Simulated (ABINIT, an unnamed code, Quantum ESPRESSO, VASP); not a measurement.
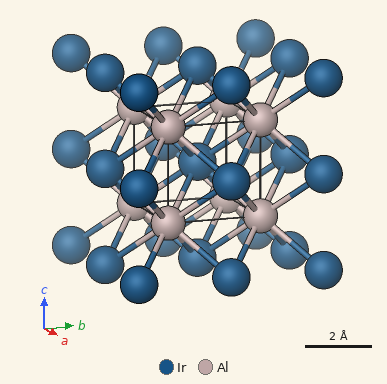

AlIr, caesium chloride (CsCl, B2) type, space group Pm-3m (No. 221), a = 2.995 Å, b = 2.995 Å, c = 2.995 Å, α = 90.00°, β = 90.00°, γ = 90.00° (13.43 Å³/atom). Ball-and-stick representation of a periodic structure, projected slightly off an axis. Atoms at the boundary of the conventional unit cell (the box) are drawn once for each face, edge or corner they touch. Atoms just outside the outline that bond to atoms inside are added. The cell is a structure listed in the Materials Project. It needn't be the stable form of this composition.

The cell was scaled uniformly, at fixed shape and fractional positions, in five programs or potential sets. Alike in all runs: functional PBE; k mesh 9 × 9 × 9 on the run's cell of 2 atoms; occupations fermi-dirac, width 0.05 eV; no spin polarisation; no spin-orbit coupling.

Energies from Quantum ESPRESSO (SSSP 1.3 efficiency):

| volume (Å³/atom) | E − E(lowest point) (meV/atom) |
| --- | --- |
| 12.621 | 72.57 |
| 12.890 | 39.67 |
| 13.158 | 17.33 |
| 13.427 | 4.46 |
| 13.695 | 0.00 |
| 13.964 | 3.17 |
| 14.232 | 13.11 |

> Fit a third-order Birch-Murnaghan equation of state to these points.

V0 = 13.71 Å³/atom (a0 = 3.016 Å), B0 = 229 GPa and B0′ = 4.6. V0 lies 2.1 % above the volume of the cell as given.

The same fit in all programs:

```tsv
program	V0 (Å³/atom)	a0 (Å)	B0 (GPa)	B0′
Quantum ESPRESSO (SSSP 1.3 efficiency)	13.71	3.016	229	4.6
unnamed-code LAPW (all-electron)	?	?	?	?
VASP (PBE potentials, release 64 Ir, Al)	13.71	3.016	230	4.6
ABINIT (JTH PAW PBE v2.0)	13.70	3.015	232	4.6
unnamed code (unnamed-code PAW soft_1)	13.70	3.015	229	4.6
```

> Estimate the row of unnamed-code LAPW (all-electron).

V0 = 13.70 Å³/atom, a0 = 3.015 Å, B0 = 228 GPa and B0′ = 4.6. The other rows span 13.70 to 13.71 Å³/atom and 229 to 232 GPa.

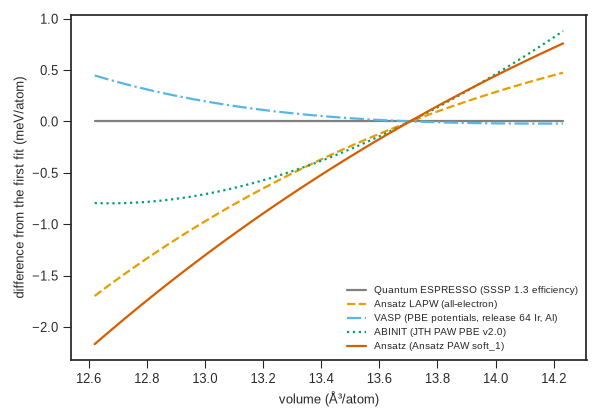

Each fitted curve, counted from its own minimum, less that of Quantum ESPRESSO (SSSP 1.3 efficiency). With one functional throughout, the spread comes from potentials, basis sets and numerical settings; B0′ is uncertain by a few tenths over so narrow a range.

Wall-clock times with 2 atoms in the input: PBE equation of state in the unnamed code (2 runs), 4.6 to 43 s each on one thread. Each time covers all that its run computed. The hosts were shared, and the unnamed code was a development build. The version of Quantum ESPRESSO was 7.5.
